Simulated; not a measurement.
Structure data:

```xyz
14
Lattice="5.4217 0.0000 0.0000 -1.8072 5.1116 0.0000 0.0000 0.0000 24.1524" Properties=species:S:1:pos:R:3 pbc="T T T"
Mo    0.9036    1.2779    8.7554
Mo    0.0000    3.8337    8.7554
Mo    3.6145    1.2779    8.7554
Mo    2.7108    3.8337    8.7554
Mo    1.8135    2.5537   10.9217
Mo    0.9147    5.1038   10.8623
Mo   -0.9020    2.5547   10.8841
Mo   -1.8032    5.1064   10.9217
Mo    2.6596    3.8700   13.1151
Mo    3.6259    1.3010   13.0981
Mo   -0.0180    3.8152   13.0981
Mo    0.9306    1.2588   13.0190
I     4.0142    2.9121   15.3970
H     1.3416    4.8019   14.1644
```

> Describe what this structure looks like.

The stoichiometry is Mo₁₂HI. Counting shared atoms by their share gives 12 Mo, 1 H, 1 I, or 14 atoms. Each I atom has three Mo in a trigonal pyramidal arrangement at 2.82 to 2.83 Å around it. About every H there are three Mo in a trigonal pyramidal arrangement at 1.93 to 1.99 Å. Some metal-metal contacts may not be counted. Counting atoms within bonding range gives coordination numbers of Mo 6 to 8 (mean 7.2). Some metal-metal contacts may not be counted. The contacts within bonding distance build Mo12HI layers parallel to (001).

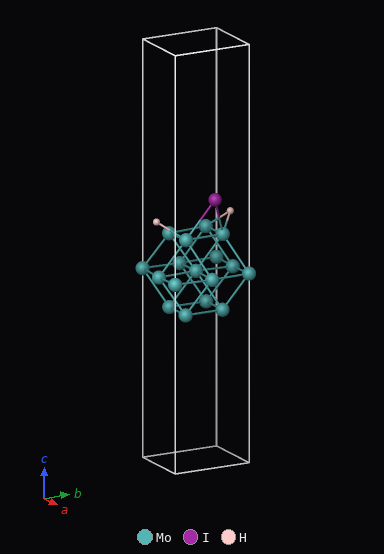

Ball-and-stick drawing of the structure, looking slightly off an axis. The parallelepiped is the simulation cell.

Provenance: a structure based on an entry of the Crystallography Open Database, from which, or from its relaxed cell, a slab was cut and an adsorbate added. Earlier steps of the study may have refined or changed the cell and positions. It went into a calculation with the program.

Cost: the PBE+D3(BJ) single point behind this (14 atoms in its input) took 5.3 s of wall time on 4 threads of AMD EPYC 9R45 (Zen 5), with a peak memory of 1.7 GiB. The command was `dft run input.yaml --threads 4 --pin off --max-ram 12288MiB --backend cpu --events-out ev --progress --plain --runs-dir out`. The host was shared, so the time is rough. The program was a development build.
